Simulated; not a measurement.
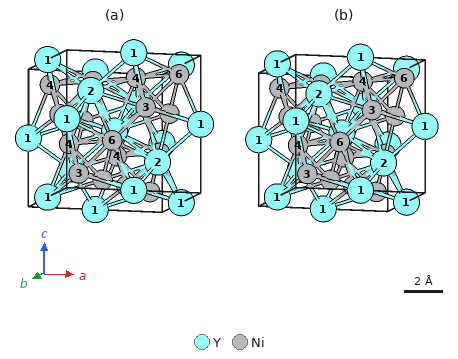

The structure of crystalline YNi$_{2}$ (a generated structure, set up in Fd-3m) (coarse preliminary run) before (left) and after (right) a relaxation, at one scale.

Style: ball-and-stick. Shown: the conventional cell (4 times the calculation's cell), from a free direction. Lengths and directions refer to the drawn axes.

Case: Pt → Ni on all its sites, cell and atoms relaxed.

Theory: DFT PBEsol, scalar-relativistic, plane waves, PAW. Set-up: plane-wave cutoff 420 eV; k-point mesh 6 × 6 × 6; occupations gaussian; smearing width 0.1 eV; no spin polarisation; cell and atoms relaxed; force threshold 0.05 eV/Å; at most 60 steps.

Describe what moved and what it gained.

Answer. The energy falls by 62.5 meV per atom in 2 accepted moves (3 points after the start). All forces vanish by symmetry, so only the cell relaxes. The pressure goes from −11.17 to −0.47 GPa. The SCF was repeated once at an unchanged geometry on a basis and grid sized afresh for the cell, which shifted the energy by 0.3 meV per atom at most. No atom moves by more than 0.005 Å relative to the cell. The drawn cell changes as follows: a = b = c 7.322 → 7.078 Å (−3.3 %); the volume changes by −9.7 %. Some distances before and after: Y–Y 3.171 → 3.065 Å, Ni–Y 3.036 → 2.934 Å, Ni–Ni 2.589 → 2.502 Å. The space group stays Fd-3m (No. 227).

Limits of the set-up: an element that often carries a moment was run without spin polarisation.

The PBEsol cell relaxation behind this (6 atoms in its input) took 27 s of wall time on one thread of Arm Neoverse V1, with a peak memory of 0.41 GiB. The command was `dft run input.yaml --threads 1 --pin off --max-ram 2560MiB --backend cpu --events-out ev --progress --plain --runs-dir out`. The host was shared, and the program was a development build.
